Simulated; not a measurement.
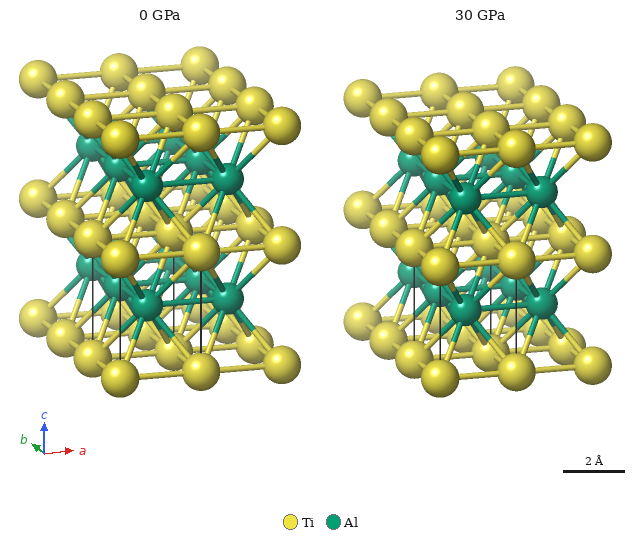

Solid TiAl (set up in P4/mmm), relaxed (cell and atoms) at several target pressures. The picture shows the first and the last member. The picture is a ball-and-stick view of the cell of the calculation, repeated 2 × 3 × 2 with one cell outlined, seen slightly off an axis.

Computed with an electronic-structure code: PBE, built-in PAW. Set-up: plane-wave cutoff 420 eV; k-point mesh 9 × 9 × 7; occupations fermi-dirac; smearing width 0.05 eV; no spin polarisation; cell and atoms relaxed; force threshold 0.01 eV/Å.

```json
{"pressure (GPa)": "0", "volume (Å³/atom)": "16.247", "a (Å)": "2.823", "c (Å)": "4.079"}
{"pressure (GPa)": "2", "volume (Å³/atom)": "15.973", "a (Å)": "2.808", "c (Å)": "4.053"}
{"pressure (GPa)": "5", "volume (Å³/atom)": "15.600", "a (Å)": "2.786", "c (Å)": "4.021"}
{"pressure (GPa)": "10", "volume (Å³/atom)": "15.061", "a (Å)": "2.755", "c (Å)": "3.969"}
{"pressure (GPa)": "20", "volume (Å³/atom)": "?", "a (Å)": "?", "c (Å)": "?"}
{"pressure (GPa)": "30", "volume (Å³/atom)": "13.502", "a (Å)": "2.662", "c (Å)": "3.811"}
```

### Fill in the missing row.

Murnaghan's form V = V₀(1 + B′P/B₀)^(−1/B′), with V₀ = 16.247 Å³ from the row at zero pressure, fits the other rows with B₀ = 115 GPa and B′ = 3.54 (largest miss 0.004 Å³). At 20 GPa it gives 16.247 × (1 + 3.54 × 20/115)^(−1/3.54) = 14.188 Å³ per atom. The calculation gives 14.189 Å³/atom (a = 2.703 Å, c = 3.885 Å). The estimate is 0.001 Å³/atom too low. From the first member to the last: Al–Ti 2.853 → 2.678 Å, Ti–Ti 2.823 → 2.662 Å, Al–Al 2.823 → 2.662 Å.

The whole series:

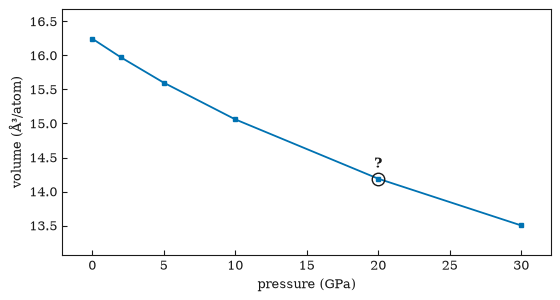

Whether another phase lies lower wasn't checked.

Time and hardware: 6 timed runs behind this (PBE cell relaxation; inputs of 2 atoms) needed 3.7 to 5.3 s of wall time each (median 4.1 s), on 2 threads of Arm Neoverse V2. Launch command: `dft run input.yaml --threads 2 --pin off --max-ram 5632MiB --backend cpu --events-out ev --progress --plain --runs-dir out`. The hosts were shared, and the program was a development build.
